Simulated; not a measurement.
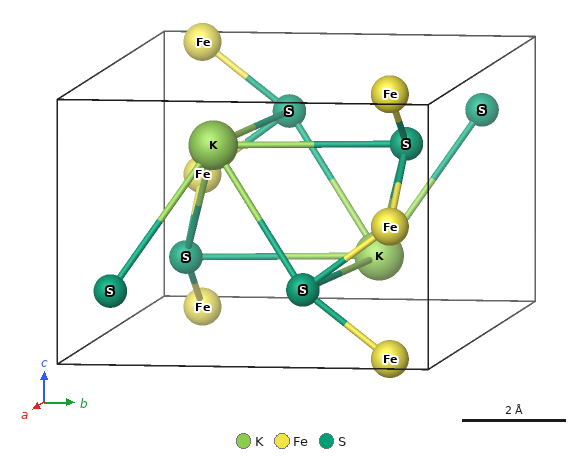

The crystal in a ball-and-stick representation, seen slightly off an axis. The frame is the simulation cell; atoms at its boundary are shown with their periodic copies.

```xyz
12
Lattice="4.5599 5.6707 0.0005 4.5572 -5.6685 -0.0006 0.0000 -0.0006 -5.2745" Properties=species:S:1:pos:R:3 pbc="T T T"
K     4.5578    1.9697   -3.9546
K     4.5581   -1.9638   -1.3175
Fe    7.8015    0.0072   -5.2734
Fe    1.3145   -0.0006   -2.6359
Fe    1.3146   -0.0009   -5.2733
Fe    7.8015    0.0075   -2.6360
S     4.5597   -4.4030   -3.9554
S     4.5564    4.4100   -1.3167
S     6.5853   -1.2194   -3.9546
S     2.5307    1.2264   -1.3176
S     6.5921    1.2405   -1.3175
S     2.5238   -1.2334   -3.9542
```

Level of theory and settings: DFT, PAW plane waves, PBE, plane waves up to 420 eV, k-grid 3×3×4, Fermi-Dirac smearing of 0.1 eV, collinear spins.

> Describe the magnetic solution.

In the lowest state found: antiferromagnetic (within this cell). Site moments: 2 Fe +2.3 μB and 2 Fe −2.3 μB. The net spin moment of the whole cell is 0.0 μB.

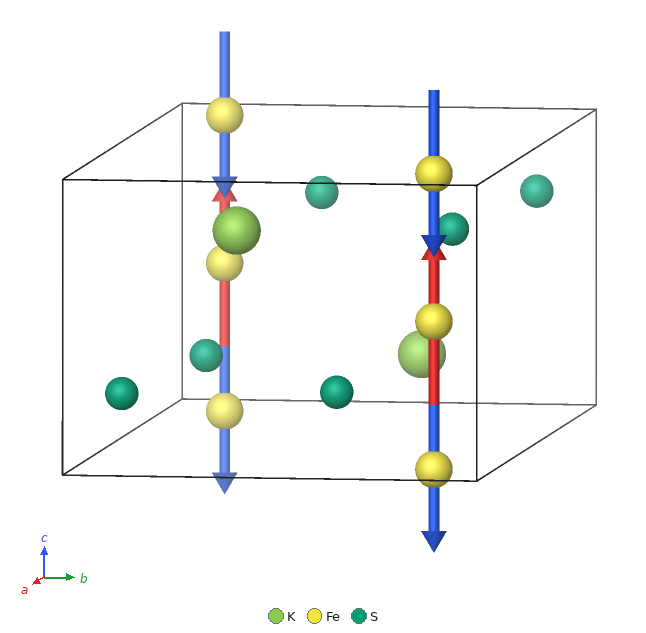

Arrows are the site magnetic moments above 0.25 μB (those induced on non-metal atoms are left out); longer means larger, and red and blue are up and down (without spin-orbit coupling the axis itself is arbitrary).

The initial geometry was a structure as deposited in the Crystallography Open Database, scaled to 103.8 % of the listed volume. It is drawn as it came out of a relaxation with DFT, PAW plane waves, PBE.

Timing: the run behind this (12 atoms in its input) needed 12 min of wall time on 2 threads (processor not recorded). The command was `dft run input.yaml --threads 2 --pin off --max-ram 4096MiB --backend cpu --events-out ev --progress --plain --runs-dir out`. The program was a development build.
